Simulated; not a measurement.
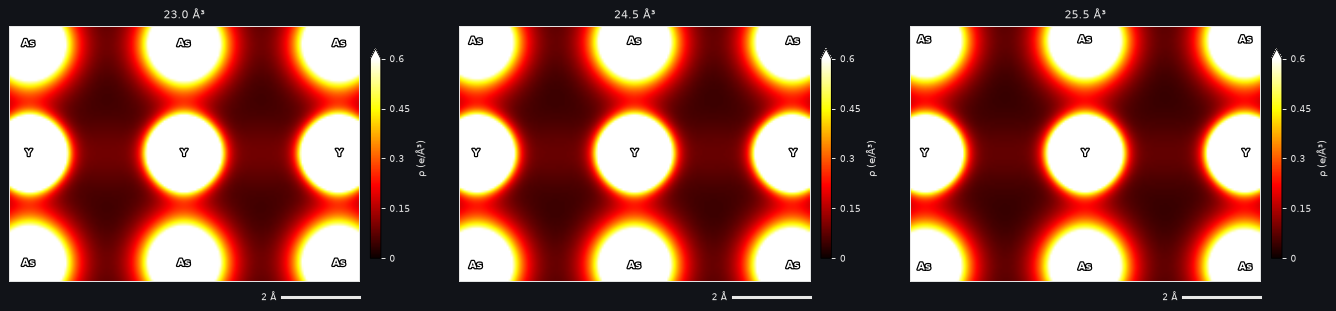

YAs. The valence pseudo-density of cells scaled evenly to different volumes (given per atom above each panel), on the (011̄) plane of each (indices in the axes of the cell below), at one length scale and on one colour scale.

The calculation used Kohn-Sham DFT of a periodic cell, PBE, built-in PAW.

Core electrons are frozen (PAW), and the valence fields are smoothed inside the atomic spheres.

The largest cell:

```yaml
crystal:
  lattice:
    - [0.00000, 2.96198, 2.96198]
    - [2.96198, 0.00000, 2.96198]
    - [2.96198, 2.96198, 0.00000]
  atoms:
    - { symbol: Y, position: [0.50000, 0.50000, 0.50000] }
    - { symbol: As, position: [0.00000, 0.00000, 0.00000] }
```

| volume (Å³/atom) | Y–As contact in the plane (Å) | ρ at its midpoint (e/Å³) | pressure (GPa) | 
| --- | --- | --- | --- |
| 23.04 | 2.846 | 0.266 | 6.1 | 
| 24.03 | 2.886 | ? | ? | 
| 24.52 | 2.905 | 0.245 | 0.6 | 
| 25.50 | 2.943 | 0.232 | −2.3 | 
| 25.99 | 2.962 | 0.226 | −3.5 | 

### Estimate the missing row, and compare with the calculation.

Over the known rows ln ρ falls by 1.41 per Å of Y–As distance (a least-squares line), which gives 0.251 e/Å³ at 2.886 Å; the calculation gives 0.251 e/Å³. For the pressure, a straight line in volume between the neighbouring rows gives 2.4 GPa; the calculation gives 2.2.

Time and hardware: 5 timed runs behind this (PBE single point; inputs of 2 atoms) needed 0.83 to 0.88 s of wall time each (median 0.85 s), on 2 threads of Arm Neoverse V2. Launch command: `dft run input.yaml --threads 2 --pin off --max-ram 5120MiB --backend cpu --events-out ev --progress --plain --runs-dir out`. The hosts were shared, so the times are rough. The program was a development build.
